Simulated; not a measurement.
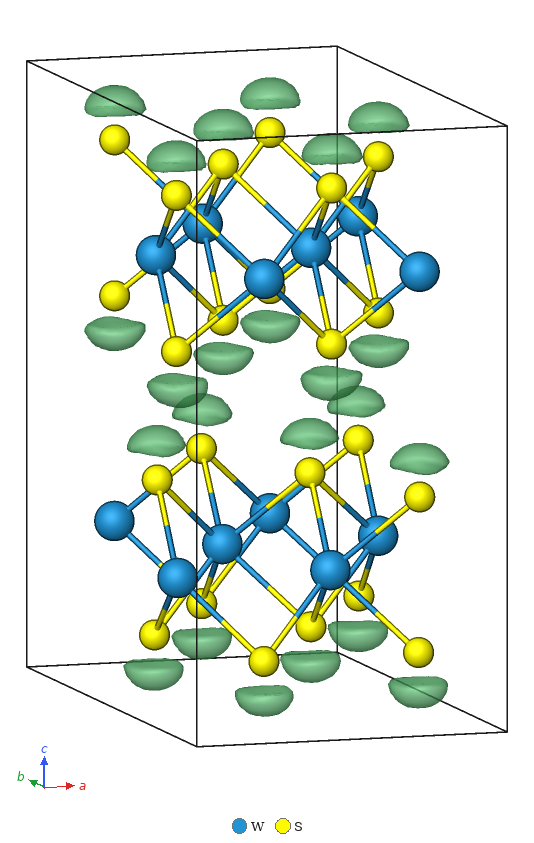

W$_{12}$S$_{23}$ (cell charge −1, with a compensating background) (cell with a defect). Isosurface of the electron localisation function at 0.9 (green), seen slightly off an axis. Only the valence region is drawn (cores and ρ < 0.01 e/Å³ removed). Sticks mark near contacts.

The program warned that a starting moment wasn't kept; spin-polarised, but the moments vanished.

All numbers below come from DFT LDA, scalar-relativistic, plane waves, PAW.

Core electrons are frozen (PAW), and the valence fields are smoothed inside the atomic spheres.

```
W S
1.0
    -3.12678    5.41575    0.00000
     7.81696    2.70788    0.00000
     0.00000    0.00000  -12.16270
W S
12 23
Direct
  0.27836 0.11158 0.75058
  0.77843 0.11124 0.75027
  0.61185 0.44502 0.74993
  0.11194 0.44473 0.75006
  0.44531 0.77821 0.74994
  0.94505 0.77827 0.74992
  0.05836 0.21975 0.24820
  0.54903 0.21681 0.24963
  0.38584 0.55392 0.25213
  0.88879 0.55620 0.25341
  0.22585 0.89656 0.24906
  0.72497 0.89290 0.25015
  0.77891 0.11140 0.37860
  0.60448 0.43838 0.37981
  0.11209 0.43744 0.38009
  0.44466 0.78462 0.37807
  0.95061 0.78563 0.37916
  0.05615 0.22295 0.87909
  0.55642 0.22324 0.87909
  0.38972 0.55616 0.87875
  0.88951 0.55619 0.87885
  0.22271 0.88928 0.87898
  0.72293 0.88901 0.87888
  0.27769 0.11261 0.11924
  0.77784 0.11620 0.12136
  0.61029 0.44323 0.12484
  0.10735 0.44482 0.12342
  0.44205 0.77782 0.12305
  0.94817 0.77793 0.12334
  0.05635 0.22250 0.62158
  0.55592 0.22264 0.62165
  0.38949 0.55599 0.62114
  0.88974 0.55607 0.62103
  0.22305 0.89003 0.62152
  0.72305 0.88970 0.62122
```

Question: Where are the electrons localised?

Answer: At this value the surface marks out 23 lobes on S, pointing away from the bonds (lone pairs), counted in one cell of 35 atoms. Regions shared between cells count once.

Values along some short contacts:
W–S (2.36 Å): the ELF peaks at about 0.85 in the valence shell of S, 0.8 Å from its nucleus, and is about 0.45 at the midpoint. W–S (2.40 Å): the ELF peaks at about 0.85 in the valence shell of S, 0.8 Å from its nucleus, and is about 0.50 at the midpoint.

Run time: the LDA relaxation behind this (35 atoms in its input) took 3.9 min (wall time) on 4 threads of Intel Xeon Platinum 8488C (Sapphire Rapids), with a peak memory of 2.6 GiB. The command was `dft run input.yaml --threads 4 --pin off --max-ram 8192MiB --backend cpu --events-out ev --progress --plain --runs-dir out`. The host was shared with other jobs. The program was a development build.
